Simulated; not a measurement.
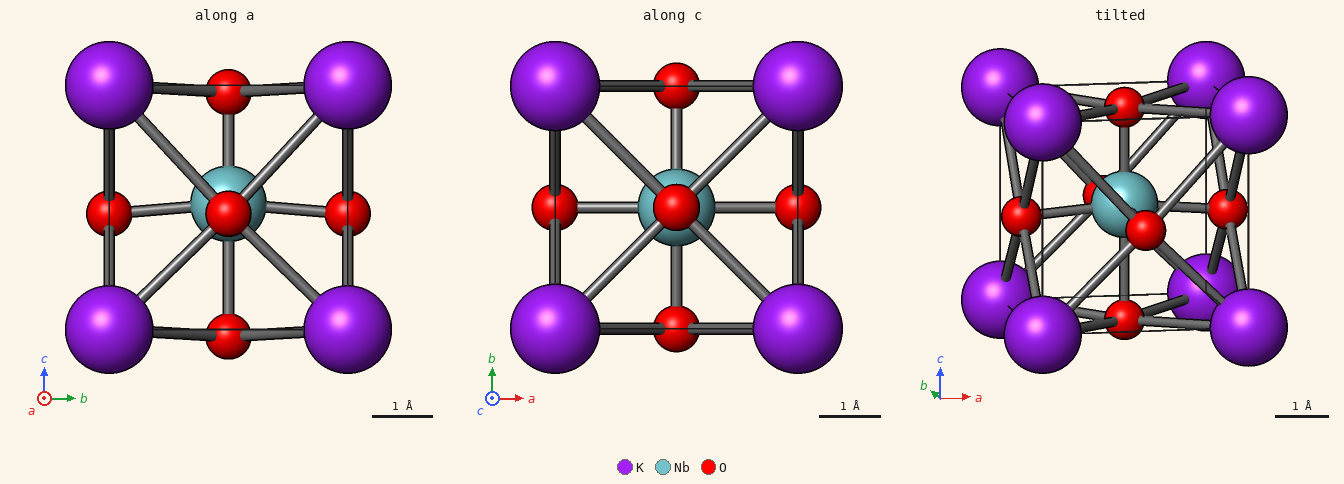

This ball-and-stick model is shown along the a axis, along the c axis and slightly off an axis. The frame is the conventional unit cell; atoms at its boundary are shown with their periodic copies.

Cell: a = 4.013 Å, b = 4.013 Å, c = 4.110 Å, α = 90.00°, β = 90.00°, γ = 90.00°.

Determine the stoichiometry.

KNbO3. The cell holds 1 K, 1 Nb, 3 O, counting shared atoms by their share.

Which atoms are bonded to Nb?

Each Nb has six O in a distorted octahedral arrangement at about 1.9 to 2.2 Å.

Does the bonding give isolated units, chains, sheets or a framework?

The bonds build a three-dimensional framework.

It goes back to a structure listed in the Materials Project. Earlier steps of the study may have refined or changed the cell and positions. It was set up as input for a calculation with the program.

The PBE single point behind this (5 atoms in its input) lasted 0.03 s of wall time on one thread (processor not recorded). Command: `dft run input.yaml --threads 1 --pin off --max-ram 1331MiB --backend cpu --events-out ev --progress --plain --runs-dir out`. The program was a development build.
